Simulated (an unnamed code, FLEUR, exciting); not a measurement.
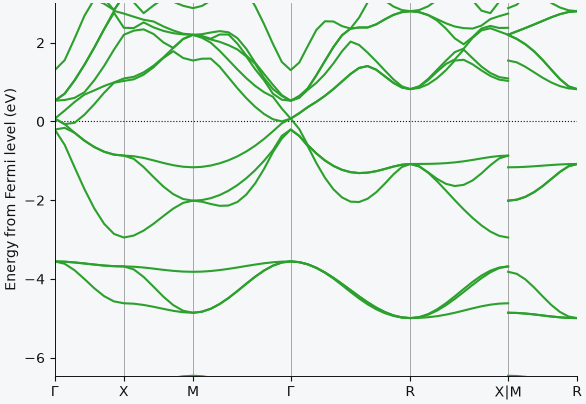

Band structure. Energies are counted from the Fermi level.

Question: Which system does the plot belong to?
A. CsCl-type TlCl, space group Pm-3m, 2 atoms in the cell (cubic a = 3.834 Å); PBE
B. La₂O₃, space group P-3m1 (No. 164), 5 atoms in the cell (a = 3.931 Å, c = 6.112 Å (hexagonal axes)); PBE
C. fcc Rh, space group Fm-3m (No. 225), 1 atom in the primitive cell (cubic a = 3.796 Å); BLYP
D. cubic antiperovskite-type Sr₃SnO, space group Pm-3m (No. 221), 5 atoms in the cell (cubic a = 5.120 Å); PBEsol

Answer: D. A metal: bands cross the Fermi level along this path. At R the nearest levels lie 1.08 eV below and 0.82 eV above the Fermi level. A simple cubic lattice: the path Γ–X–M–Γ–R–X|M–R runs through the special points of its Brillouin zone.

Computed with FLEUR: PBEsol, all-electron, no spin polarisation, no spin-orbit coupling, 5×5×5 k mesh, Fermi-Dirac smearing of 0.05 eV.

The bands touch or lie closer than the smearing at an even electron count, and semilocal functionals can close small gaps, so the real material need not be a metal. Bands are joined in order of energy, so crossings between the computed points show as kinks or gaps.

Cost: PBEsol band structure in FLEUR (5 atoms), 4.9 min on one thread. Time covers all that its run computed. The hosts were shared with other jobs.
